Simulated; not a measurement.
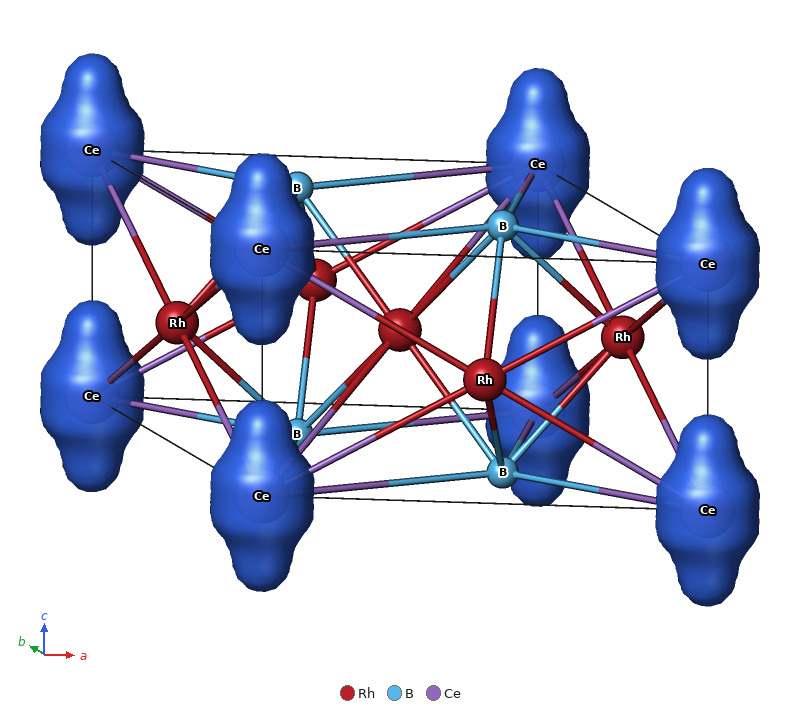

The picture shows: CeB$_{2}$Rh$_{3}$. Isosurfaces of the spin density (up minus down) at +0.15 (blue) and −0.15 e/Å³ (red), seen slightly off an axis. Sticks mark near contacts.

Space group P6/mmm; computed pressure about 6 GPa in this cell; the SCF solution may not be the lowest one; Hubbard U of 6.1 eV on Ce f only; spin-polarised.

These are results of DFT, PBE+U, PAW, plane waves, scalar-relativistic, not measurements.

### Which atoms carry the moments, and with what signs?

The spin density sits on Ce: +1.1 μB in one cell of 6 atoms: parallel moments, as they must be, since the calculation's own cell holds one magnetic site. The cell of the calculation (6 atoms) carries 1.1 μB of net spin moment. Only one sign reaches the isovalue.

Run time: the run behind this (6 atoms in its input) took 14 s of wall time on 2 threads of Arm Neoverse V2, with a peak memory of 0.52 GiB. The host was shared with other jobs. The program was a development build.
